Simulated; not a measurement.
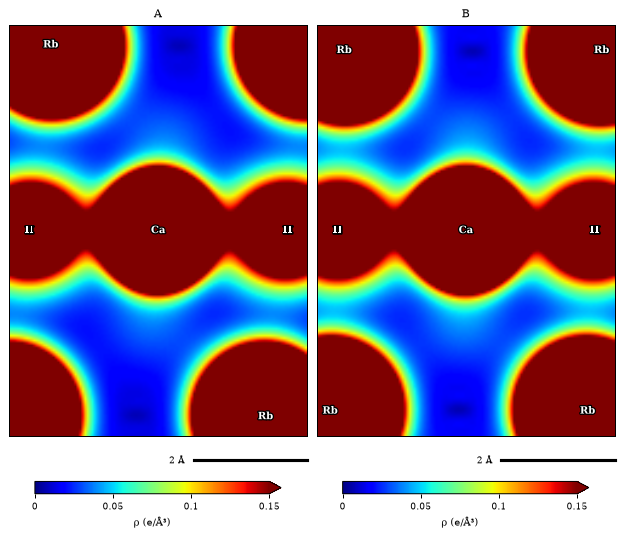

RbCaH$_{3}$. The valence pseudo-density of two cells that differ in size and shape, on the (011) plane of each (indices in the axes of the calculation cell), at one length scale and on one colour scale; one has 18.4 and the other 19.6 Å³ an atom.

Method: DFT PBE, scalar-relativistic, plane waves, PAW.

The larger cell:

```yaml
crystal:
  lattice:
    - [4.54030, 0.00000, -0.37457]
    - [0.00000, 4.54030, 0.00000]
    - [-0.37457, 0.00000, 4.77866]
  atoms:
    - { symbol: Rb, position: [0.00000, 0.00000, 0.00000] }
    - { symbol: Ca, position: [0.50000, 0.50000, 0.50000] }
    - { symbol: H, position: [0.00000, 0.50000, 0.50000] }
    - { symbol: H, position: [0.50000, 0.00000, 0.50000] }
    - { symbol: H, position: [0.50000, 0.50000, 0.00000] }
```

The smaller cell: a = 4.542 Å, b = 4.540 Å, c = 4.463 Å, α = 90.00°, β = 93.18°, γ = 90.00°.

Which is the denser cell? Describe the effect of the change.

Answer. Panel B is the smaller cell, by 6 % in volume. From the larger cell to the smaller, one Rb–H contact goes from 3.30 to 3.18 Å, and the density at its midpoint from 0.04 to 0.06 e/Å³; the pressure goes from −0.9 to 0.5 GPa; the Kohn–Sham gap goes from 2.8 eV to 3.1 eV.

Time and hardware: of two timed runs behind this (PBE single point; inputs of 5 atoms), the shorter took 13 s of wall time and the longer 14 s, on one thread of Arm Neoverse V1. Launch command: `dft run input.yaml --threads 1 --pin off --max-ram 2048MiB --backend cpu --events-out ev --progress --plain --runs-dir out`. The hosts were shared with other jobs. The program was a development build.
